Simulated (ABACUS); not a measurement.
## A series of single points on BiTe

System: BiTe (Fm-3m, 2 atoms in the cell).
Method: Kohn-Sham DFT of a periodic cell, PBE, PseudoDojo NC SR 0.4.1 PBE standard, no spin polarisation (ABACUS 3.10.1).

The 7 runs differ only in the geometry, by an even scaling of the cell at fixed fractional positions. The structure derives from an entry of the Crystallography Open Database.

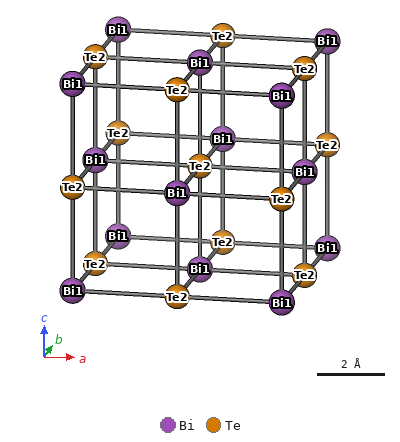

Figure 1. The structure of run 4 (ball-and-stick view of the cell 4 times as large as that of the calculation, set on its symmetry axes, seen slightly off an axis; atoms are numbered from 1 in the order of the input).

### Input of run 4
```
INPUT_PARAMETERS
suffix              BiTe
calculation         scf
basis_type          pw
pseudo_dir          ./
symmetry            1
dft_functional      pbe
ecutwfc             83
pseudo_rcut         10
nspin               1
nbands              20
ks_solver           dav
smearing_method     fd
smearing_sigma      0.00367493
scf_thr             1e-08
scf_nmax            100
mixing_type         broyden
mixing_beta         0.7
cal_force           1
cal_stress          1
kpar                4
```

### File STRU of run 4
```
ATOMIC_SPECIES
Bi 208.9804 Bi.upf
Te 127.6000 Te.upf

LATTICE_CONSTANT
1.8897261246

LATTICE_VECTORS
0.0000000000 3.2350000000 3.2350000000
3.2350000000 0.0000000000 3.2350000000
3.2350000000 3.2350000000 0.0000000000

ATOMIC_POSITIONS
Direct

Bi
0.0
1
0.0000000000 0.0000000000 0.0000000000 1 1 1

Te
0.0
1
0.5000000000 0.5000000000 0.5000000000 1 1 1
```

### File KPT of run 4
```
K_POINTS
0
Gamma
7 7 7 0 0 0
```

Command:
```bash
OMP_NUM_THREADS=1 mpirun -np 4 abacus > log
```

Run 6 differs from it as follows:
```diff
-0.0000000000 3.2350000000 3.2350000000
-3.2350000000 0.0000000000 3.2350000000
-3.2350000000 3.2350000000 0.0000000000
+0.0000000000 3.2775706714 3.2775706714
+3.2775706714 0.0000000000 3.2775706714
+3.2775706714 3.2775706714 0.0000000000
```

### Results, with one run withheld

| run | volume per atom (Å³) | free energy per atom, from the lowest run given (meV) | pressure (GPa) |
| --- | --- | --- | --- |
| 1 | 31.824 | 35.83 | 4.55 |
| 2 | 32.501 | 19.40 | 3.22 |
| 3 | 33.178 | 8.30 | 2.02 |
| 4 | 33.855 | 2.00 | 0.95 |
| 5 | 34.532 | 0.00 | −0.01 |
| 6 | 35.209 | ? | ? |
| 7 | 35.886 | 7.19 | −1.65 |

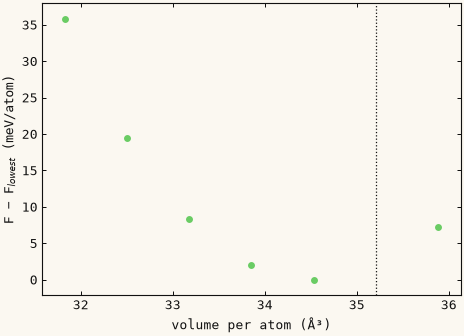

Figure 2. Free energy per atom of the runs given; the dotted line marks run 6.

Estimate the energy of run 6 from the others.

A cubic polynomial in V^(−2/3) (the Birch–Murnaghan form), fitted to the 6 runs given, misses them by under 0.01 meV per atom. With x = V^(−2/3) − 0.09606 Å⁻², it reads F = 3.9451 + 4497.3 x + 1.2868e+06 x² + 3.1744e+06 x³ (meV per atom). At run 6 it gives 1.86 meV per atom, and the run itself gives 1.86. The slope of the fit gives a pressure −dF/dV of −0.87 GPa there, and the run prints −0.88 GPa. The fit has its minimum at 34.532 Å³ per atom, where V d²F/dV² gives 46.6 GPa: the bulk modulus at this level, since symmetry fixes the shape and the positions.

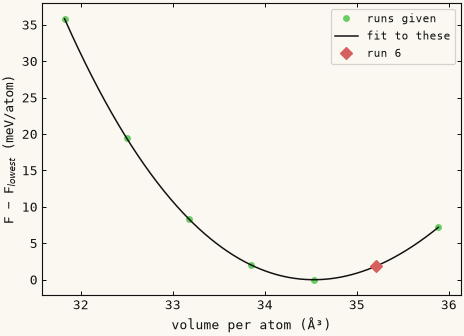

Figure 3. The fit and the withheld run.

### Some lines of the output (run 6)
```
[...]
                          Volume (Bohr^3) = 475.207
                             Volume (A^3) = 70.4183
 E_Fermi        0.6998927138         9.5225288961
 E_Fermi        0.6947792238         9.4529562955
 E_Fermi        0.6958483216         9.4675021175
 E_Fermi        0.6958065985         9.4669344458
 E_Fermi        0.6959154386         9.4684152917
 E_Fermi        0.6959627874         9.4690595052
 E_KS(sigma->0) -373.8286758106      -5086.2000668191
 E_Fermi        0.6959610695         9.4690361309
 final etot is -5086.2102052 eV
 EFERMI = 9.4690361309 eV
 TOTAL-PRESSURE: -8.777526 KBAR
 !FINAL_ETOT_IS -5086.2102051600795676 eV
```

Notes: Spin–orbit coupling is left out, which matters for Bi.

Time and hardware: 7 timed runs behind this (PBE equation of state; inputs of 2 atoms) took 10 to 22 s of wall time each (median 14 s), on 4 MPI ranks of Intel Xeon Platinum 8488C (Sapphire Rapids). The hosts were shared, so the times are rough.
